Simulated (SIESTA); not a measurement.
# Energy of AlCo along an even scaling of the cell

System: AlCo (Pm-3m, 2 atoms in the cell).
Method: Kohn-Sham DFT of a periodic cell, PBE, PseudoDojo 0.4 standard NC, numerical atomic orbitals, spin-polarised (SIESTA 5.4.2).

The 6 runs differ only in the geometry, by an even scaling of the cell at fixed fractional positions. The structure derives from a Materials Project entry.

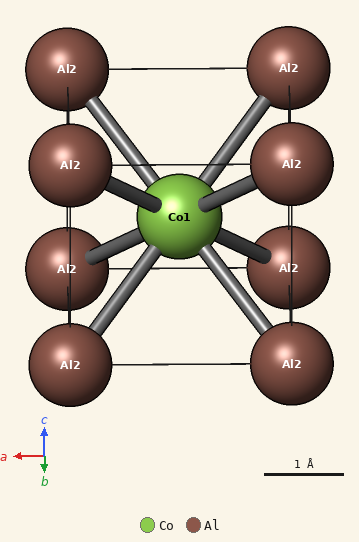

Figure 1. The structure of run 4 (ball-and-stick view of the cell of the calculation, seen at an oblique angle; atoms are numbered from 1 in the order of the input).

### Input of run 4
```
SystemName                      AlCo
SystemLabel                     AlCo
NumberOfSpecies                 2
NumberOfAtoms                   2
%block ChemicalSpeciesLabel
  1  27 Co
  2  13 Al
%endblock ChemicalSpeciesLabel

LatticeConstant                 1.0 Ang
%block LatticeVectors
     2.8194032100     0.0000000000     0.0000000000
     0.0000000000     2.8194032100     0.0000000000
     0.0000000000     0.0000000000     2.8194032100
%endblock LatticeVectors
AtomicCoordinatesFormat         Fractional
%block AtomicCoordinatesAndAtomicSpecies
     0.5000000000     0.5000000000     0.5000000000  1  Co
     0.0000000000     0.0000000000     0.0000000000  2  Al
%endblock AtomicCoordinatesAndAtomicSpecies

%block kgrid.MonkhorstPack
    9   0   0  0.0
    0   9   0  0.0
    0   0   9  0.0
%endblock kgrid.MonkhorstPack
XC.Functional                   GGA
XC.Authors                      PBE
PAO.BasisSize                   DZP
PAO.EnergyShift                 0.002 Ry
Mesh.Cutoff                     800 Ry
Spin                            polarized
%block DM.InitSpin
    1   2.000
    2   0.000
%endblock DM.InitSpin
OccupationFunction              FD
ElectronicTemperature           0.05 eV
MaxSCFIterations                200
SCF.MustConverge                false
SCF.Mixer.Method                Pulay
SCF.Mixer.Weight                0.1
SCF.Mixer.History               10
SCF.DM.Tolerance                5.0e-05
SCF.H.Tolerance                 1.0e-03 eV
WriteForces                     true
Charge.Mulliken                 end
%block PAO.Basis
  Al 2
  n=3 0 2
    7.312 0.000
  n=3 1 2 P 1
    9.500 0.000
%endblock PAO.Basis
```

Command:
```bash
siesta AlCo.fdf > AlCo.out 2>&1
```

Run 5 differs from it as follows:
```diff
-     2.8194032100     0.0000000000     0.0000000000
-     0.0000000000     2.8194032100     0.0000000000
-     0.0000000000     0.0000000000     2.8194032100
+     2.8380752986     0.0000000000     0.0000000000
+     0.0000000000     2.8380752986     0.0000000000
+     0.0000000000     0.0000000000     2.8380752986
```

### Results, with one run withheld

```csv
run,volume per atom (Å³),"free energy per atom, from the lowest run given (meV)",pressure (GPa)
1,10.533,66.99,22.16
2,10.758,39.90,16.68
3,10.982,20.36,11.40
4,11.206,7.75,6.76
5,11.430,?,?
6,11.654,0.00,−0.97
```

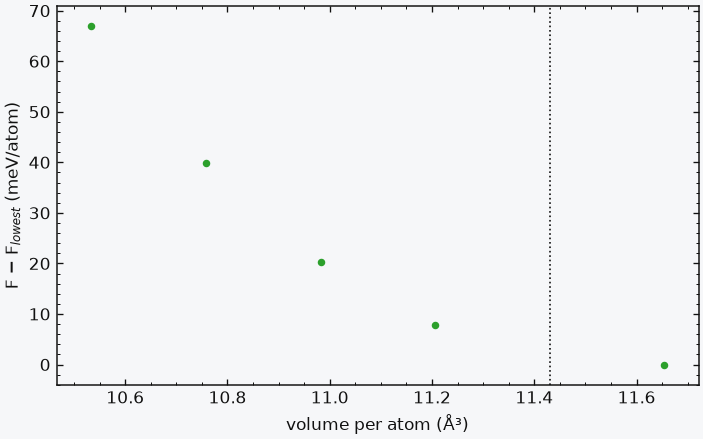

Figure 2. Free energy per atom of the runs given; the dotted line marks run 5.

Fit the runs given and predict run 5.

A cubic polynomial in V^(−2/3) (the Birch–Murnaghan form), fitted to the 5 runs given, misses them by at most 0.05 meV per atom. With x = V^(−2/3) − 0.20199 Å⁻², it reads F = 18.097 + 5457.9 x + 4.1016e+05 x² + 4.7266e+05 x³ (meV per atom). At run 5 it gives 1.13 meV per atom, and the run itself gives 1.22. The slope of the fit gives a pressure −dF/dV of 2.69 GPa there, and the run prints 2.78 GPa. The two needn't agree exactly: the fit is approximate, and the printed stress carries an error of its own. The fit has its minimum at 11.590 Å³ per atom, where V d²F/dV² gives 188 GPa: the bulk modulus at this level, since symmetry fixes the shape and the positions.

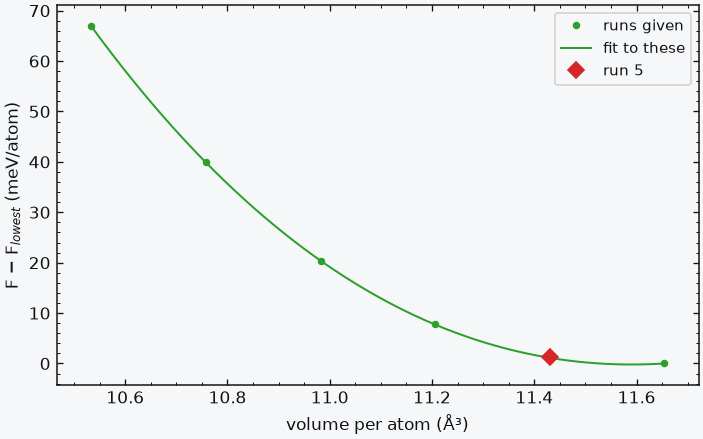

Figure 3. The fit and the withheld run.

### Some lines of the output (run 5)
```
[...]
outcell: Cell volume (Ang**3)        :     22.8598
stepf: Fermi-Dirac step function
siesta: Etot    =     -4225.857525
siesta: FreeEng =     -4225.870972
        iscf     Eharris(eV)        E_KS(eV)     FreeEng(eV)     dDmax    Ef(eV) dHmax(eV)
siesta: E_KS(eV) =            -4228.2413
siesta: E_KS - E_eggbox =     -4228.2413
siesta: Etot    =     -4228.241260
siesta: FreeEng =     -4228.245862
siesta:         Fermi =      -7.092701
siesta: Cell volume =         22.859764 Ang**3
    Orbital volume contribution        =           2.875778 eV
```

Notes: With a small basis of atomic orbitals these values can differ much from converged plane-wave results.

Time and hardware: 6 timed runs behind this (PBE single point; inputs of 2 atoms) took 6.1 to 9.8 min of wall time each (median 7.9 min), on one thread of Arm Neoverse V1. The hosts were shared with other jobs, which can slow a run.
